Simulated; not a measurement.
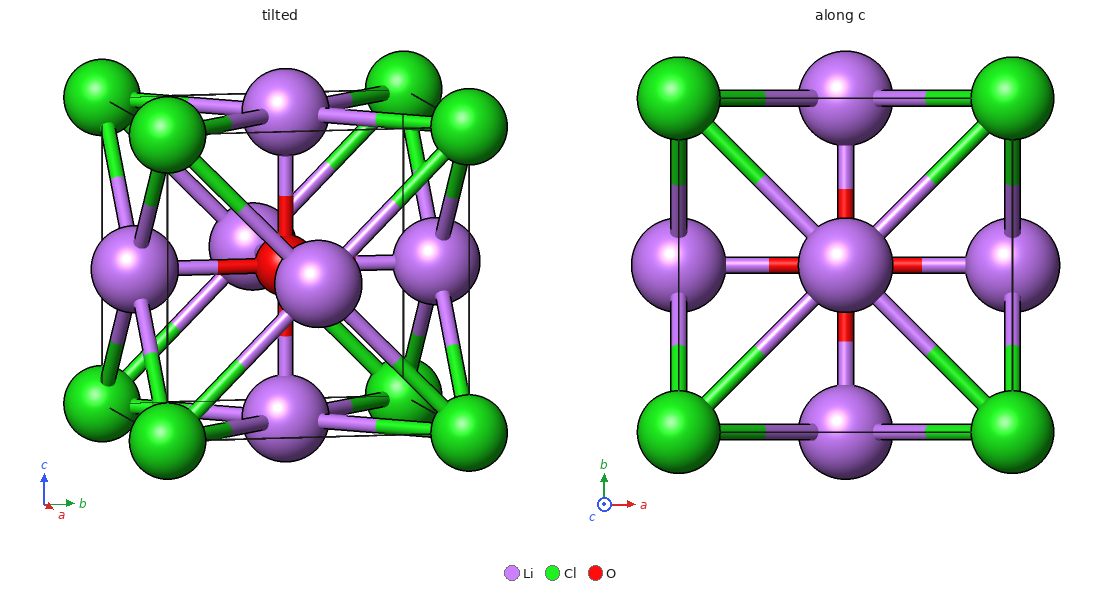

A ball-and-stick rendering, viewed slightly off an axis and along the c axis. The lines enclose the simulation cell; boundary atoms appear with their images.

This input was run:
```yaml
crystal:
  lattice:
    - [3.8489580334, 0.0, 0.0]
    - [0.0, 3.8489580334, 0.0]
    - [0.0, 0.0, 3.8489580334]
  atoms:
    - { symbol: Li, position: [0.0, 0.5, 0.5] }
    - { symbol: Li, position: [0.5, 0.0, 0.5] }
    - { symbol: Li, position: [0.5, 0.5, 0.0] }
    - { symbol: Cl, position: [0.0, 0.0, 0.0] }
    - { symbol: O, position: [0.5, 0.5, 0.5] }
kpoints:
  mp_grid: { grid: [4, 4, 4] }
  band_path:
    path:
      - [0.0, 0.0, 0.0]
      - [0.0, 0.5, 0.0]
      - [0.5, 0.5, 0.0]
      - [0.5, 0.5, 0.5]
      - [0.0, 0.5, 0.5]
    npoints: 1
hamiltonian:
  xc: r2scan0
scf:
  occupations: { method: fixed }
  n_extra_bands: 5
output:
  forces: true
  stress: true
  eigenvalues: true
```
Run as:
```sh
dft run input.yaml --threads 4 --pin off --max-ram 5529MiB --backend cpu --events-out ev --progress --plain --runs-dir out
```

Theory: DFT, r2SCAN0, plane waves, PAW. Numerical settings: a 500 eV plane-wave basis, a 4×4×4 mesh of k-points, no spin polarisation.

Does it come out as a metal, or with a gap?

Answer. An insulator at this level, with a gap of 7.62 eV, direct.

How far is the cell from zero pressure?

Answer. The computed pressure is -1.0 GPa (stretched: it would shrink).

The initial geometry was a structure listed in the Materials Project. Earlier steps of the study, as a rule a relaxation of our own, may have changed the cell and positions, so they can lie some per cent off the listed ones. The program was used for an electronic-structure calculation on it.

Timing: the r2SCAN0 single point behind this (5 atoms in its input) took 22 s on 4 threads of Intel Xeon Platinum 8375C (Ice Lake), with a peak memory of 1.1 GiB. The host was shared, so the time is rough. The program was a development build.
